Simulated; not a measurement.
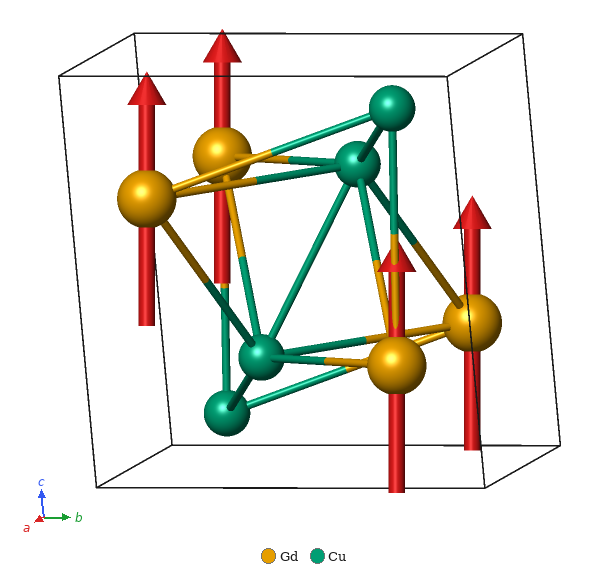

Ball-and-stick representation of a periodic structure, projected slightly off an axis. The frame is the cell (the run's own, in a reduced setting); atoms at its boundary are shown with their periodic copies. Arrows are the site magnetic moments above 0.25 μB; longer means larger, and red and blue are up and down (without spin-orbit coupling the axis itself is arbitrary).

This is the state reached for GdCu₂. Computational set-up: DFT PBE, scalar-relativistic, plane waves, PAW, wavefunction cutoff 420 eV, k-points about 0.21 Å⁻¹ apart, Gaussian smearing of 0.05 eV, collinear spins.

Which kind of magnetic order is this?

Answer. Ferromagnetic (within this cell). Site moments: 2 Gd +7.0 μB. The net spin moment of the whole cell is 14.4 μB, including what lies between the atoms and on sites without an arrow.

Provenance: a structure listed in the Materials Project. It was relaxed at fixed volume with DFT PBE, scalar-relativistic, plane waves, PAW.

Cost: the PBE fixed-volume relaxation behind this (6 atoms in its input) took 2.6 min of wall time on 4 threads of Arm Neoverse V2, with a peak memory of 1.3 GiB. The host was shared, so the time is rough. The program was a development build.
